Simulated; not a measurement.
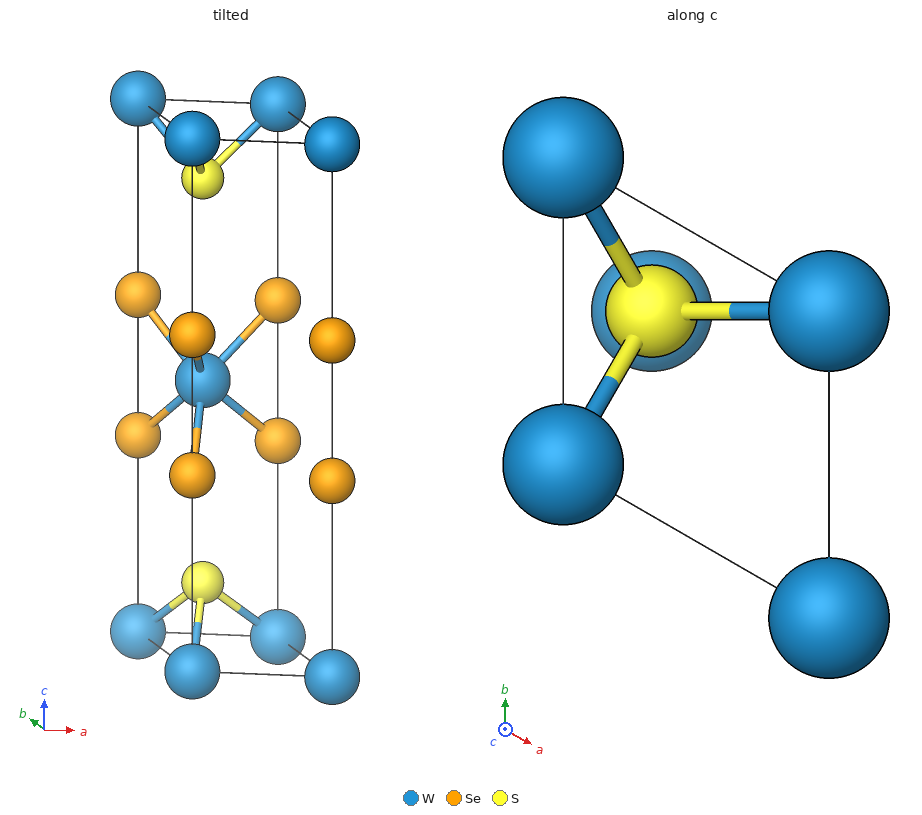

Drawn in the ball-and-stick manner and seen slightly off an axis and along the c axis. The frame is the conventional unit cell; atoms at its boundary are shown with their periodic copies.

WSeS, space group P-6m2 (No. 187), a = 3.232 Å, b = 3.232 Å, c = 12.831 Å, α = 90.00°, β = 90.00°, γ = 120.00°. The model was built from a structure listed in the Materials Project. Earlier steps of the study, as a rule a relaxation of our own, may have changed the cell and positions, so they can lie some per cent off the listed ones. It was run through an electronic-structure code as a DFT input.

This one geometry was computed with an electronic-structure code (DFT, plane waves, PAW) at six levels of theory: HSE06, PBE, dielectric-dependent PBE0 (fraction 1/eps_inf of PBE), PBE with spin-orbit coupling, LDA and r2SCAN.

**Which level gives the highest pressure at this volume, and what does that say about its equilibrium volume?**

Highest: PBE (3.4 GPa) and PBE with spin-orbit coupling (3.3 GPa), which points to the largest equilibrium volume. Lowest, with the smallest volume: LDA (-4.4 GPa). Levels within 0.5 GPa of each other can't be told apart.

**How does the band gap change with the level of theory?**

PBE with spin-orbit coupling: a gap of 0.62 eV, direct; LDA: a gap of 0.76 eV, indirect; PBE: a gap of 0.78 eV, indirect; r2SCAN: a gap of 0.85 eV, indirect; dielectric-dependent PBE0 (fraction 1/eps_inf of PBE): a gap of 1.13 eV, indirect; HSE06: a gap of 1.19 eV, indirect.

**Collect the results in a table.**

| level | cutoff (eV) | k-mesh of the run's cell | gap (eV) | pressure (GPa) |
| --- | --- | --- | --- | --- |
| HSE06 | 420 | 6×6×2 | 1.19 | -1.0 |
| PBE | 420 | 12×12×2 | 0.78 | 3.4 |
| dielectric-dependent PBE0 (fraction 1/eps_inf of PBE) | 420 | 6×6×2 | 1.13 | 1.9 |
| PBE with spin-orbit coupling | 420 | 12×12×2 | 0.62 | 3.3 |
| LDA | 420 | 12×12×2 | 0.76 | -4.4 |
| r2SCAN | 500 | 12×12×2 | 0.85 | 1.3 |

Gaps are taken on the k-mesh, the band path or extra points of each run.

Cost: 6 timed runs behind this (inputs of 6 atoms) took 5.8 s to 3.4 min of wall time each (median 28 s), on 4 threads of Arm Neoverse V1. For example: LDA single point, 5.8 s; PBE band structure, 11 s; r2SCAN single point, 14 s; HSE06 single point, 1.7 min. Launch command: `dft run input.yaml --threads 4 --pin off --max-ram 5529MiB --backend cpu --events-out ev --progress --plain --runs-dir out`. The times give a sense of scale, and aren't a controlled comparison. The hosts were shared, and the program was a development build.
